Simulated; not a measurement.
Input of the run:

```
crystal:
  lattice:
    - [4.6255804284, 0.0, 0.0]
    - [-2.3127902142, 4.0058701582, 0.0]
    - [0.0, 0.0, 25.4977338603]
  atoms:
    - { symbol: Sn, position: [0.3333333333, 0.6666666667, 0.3333629587] }
    - { symbol: Sn, position: [0.0, 0.0, 0.3703934123] }
    - { symbol: Sn, position: [0.0, 0.0, 0.4814847732] }
    - { symbol: Sn, position: [0.6666666667, 0.3333333333, 0.5185152268] }
    - { symbol: Sn, position: [0.6666666667, 0.3333333333, 0.6296065877] }
    - { symbol: Sn, position: [0.3333333333, 0.6666666667, 0.6666370413] }
basis:
  ecutwfc: 420
kpoints:
  mp_grid: { grid: [9, 9, 1] }
hamiltonian:
  xc: pbesol
scf:
  occupations: { method: gaussian, width: 0.1 }
output:
  forces: true
  eigenvalues: true
  write_density: true
  write_potential: true
  elf: true
  volumetric_format: npy
relax:
  adjacent_minimum: "off"
  f_tol: 0.03
  max_steps: 70
  constraints: [{ sites: [0, 1, 2] }]
efield:
  axis: 3
  dipole_correction: true
  ramp_width: 0.04
```

Launched with:
```bash
dft run input.yaml --threads 1 --pin off --max-ram 2560MiB --backend cpu --events-out ev --progress --plain --runs-dir out
```

What does the potential across the slab give for the work function?

The work function is 4.42 eV on the top face and 4.44 eV on the bottom face. The two vacuum levels nearly agree, so the slab has next to no dipole along its normal. The outermost atoms are 8.5 Å apart, which leaves 17.0 Å of vacuum in a cell 25.5 Å high.

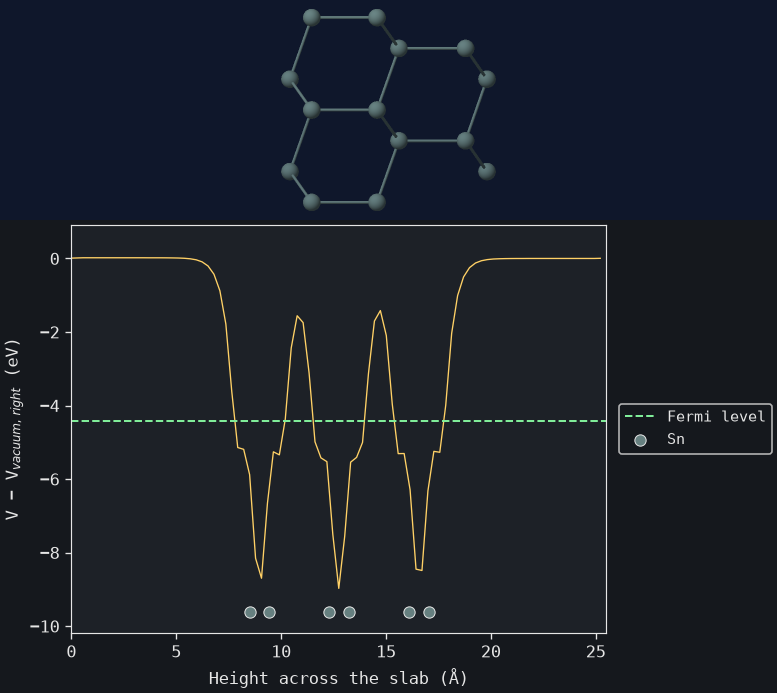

Plane-averaged electrostatic potential energy of an electron across the slab; circles at the bottom mark the heights of the atoms (positions after relaxation). The structure is drawn too.

Timing: a run of the PBEsol relaxation behind this (6 atoms in its input) took 2.2 min on one thread of Arm Neoverse V1, with a peak memory of 0.63 GiB. The host was shared with other jobs. The program was a development build.
